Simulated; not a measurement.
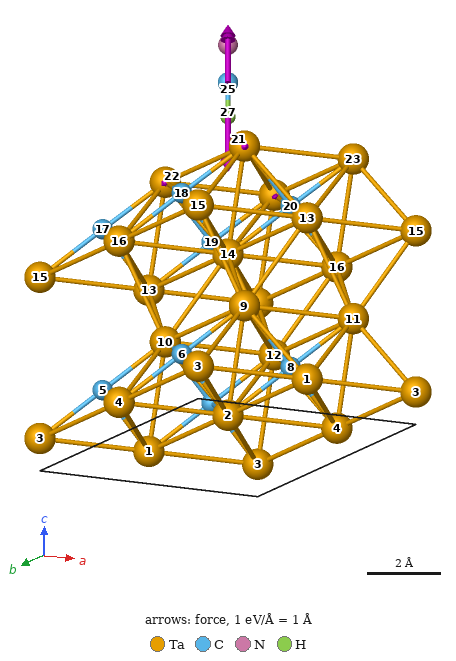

Starting geometry of a slab of composition Ta$_{16}$HC$_{9}$N (cut from the P-3m1 phase) with the computed forces as purple arrows. The picture is a ball-and-stick view of the cell of the calculation, outlined in the plane, without the vacuum (origin shifted), seen from a free direction.

Case: 1 HCN a cell, inverted, over a hollow Ta-Ta-Ta site. The slab is the (0 0 1) face of Ta2C with HCN on it. 12 atoms are held fixed.

All numbers below come from DFT PBE+D3(BJ), scalar-relativistic, plane waves, PAW.

Input file:
```yaml
crystal:
  lattice:
    - [6.1951632048, 0.0, 0.0]
    - [-3.0975816024, 5.3651687159, 0.0]
    - [0.0, 0.0, 27.6408813346]
  atoms:
    - { symbol: Ta, position: [0.3333333333, 0.1666666667, 0.2894263719] }
    - { symbol: Ta, position: [0.3333333333, 0.6666666667, 0.2894263719] }
    - { symbol: Ta, position: [0.8333333333, 0.1666666667, 0.2894263719] }
    - { symbol: Ta, position: [0.8333333333, 0.6666666667, 0.2894263719] }
    - { symbol: C, position: [0.0, 0.0, 0.3346824031] }
    - { symbol: C, position: [0.0, 0.5, 0.3346824031] }
    - { symbol: C, position: [0.5, 0.0, 0.3346824031] }
    - { symbol: C, position: [0.5, 0.5, 0.3346824031] }
    - { symbol: Ta, position: [0.1666666667, 0.3333333333, 0.3799384342] }
    - { symbol: Ta, position: [0.1666666667, 0.8333333333, 0.3799384342] }
    - { symbol: Ta, position: [0.6666666667, 0.3333333333, 0.3799384342] }
    - { symbol: Ta, position: [0.6666666667, 0.8333333333, 0.3799384342] }
    - { symbol: Ta, position: [0.3333333333, 0.1666666667, 0.46933535] }
    - { symbol: Ta, position: [0.3333333333, 0.6666666667, 0.46933535] }
    - { symbol: Ta, position: [0.8333333333, 0.1666666667, 0.46933535] }
    - { symbol: Ta, position: [0.8333333333, 0.6666666667, 0.46933535] }
    - { symbol: C, position: [0.0, 0.0, 0.5143564429] }
    - { symbol: C, position: [0.0, 0.5, 0.5143564429] }
    - { symbol: C, position: [0.5, 0.0, 0.5143564429] }
    - { symbol: C, position: [0.5, 0.5, 0.5143564429] }
    - { symbol: Ta, position: [0.1666666667, 0.3333333333, 0.5581678157] }
    - { symbol: Ta, position: [0.1666666667, 0.8333333333, 0.5581678157] }
    - { symbol: Ta, position: [0.6666666667, 0.3333333333, 0.5581678157] }
    - { symbol: Ta, position: [0.6666666667, 0.8333333333, 0.5581678157] }
    - { symbol: C, position: [0.3333333333, 0.6666666667, 0.6608562925] }
    - { symbol: "N", position: [0.3333333333, 0.6666666667, 0.7027218172] }
    - { symbol: H, position: [0.3333333333, 0.6666666667, 0.6225651835] }
basis:
  ecutwfc: 420
kpoints:
  mp_grid: { grid: [4, 4, 1] }
hamiltonian:
  xc: pbe
  dispersion: d3bj
scf:
  occupations: { method: gaussian, width: 0.1 }
output:
  forces: true
  eigenvalues: true
  write_density: true
  write_potential: true
  elf: true
  volumetric_format: npy
relax:
  adjacent_minimum: "off"
  f_tol: 0.04
  max_steps: 100
  constraints: [{ sites: [0, 1, 2, 3, 4, 5, 6, 7, 8, 9, 10, 11] }]
efield:
  axis: 3
  dipole_correction: true
  ramp_width: 0.04
```

Command:
```bash
dft run input.yaml --threads 4 --pin off --max-ram 10240MiB --backend cpu --events-out ev --progress --plain --runs-dir out
```

What follows when this structure is relaxed?

Answer. It isn't relaxed: the largest force vector, on H27, is 1.71 eV/Å. The final displacements have little in common with the starting forces (cosine between the two patterns 0.15). The largest moves, 1.08 Å, are those of C25 and N26. N26 goes along the normal (+c). By element the largest moves are N 1.08 Å, C 1.08 Å, H 1.06 Å. Ta stays in place. The cell doesn't change. Among the contacts that change: C25–H27 1.058 → 1.081 Å. The energy falls by 0.343 eV per cell of the calculation in 7 geometry steps. The largest force component left free by the constraints goes from 1.7 to 0.013 eV/Å.

Limits of the set-up: the periodic images lie only 6.2 Å apart, so the values are limited by the cell's size.

Timing: the PBE+D3(BJ) relaxation behind this (27 atoms in its input) took 1.7 min of wall time on 4 threads of Intel Xeon 6975P-C (Granite Rapids), with a peak memory of 2.4 GiB. The host was shared with other jobs. The program was a development build.
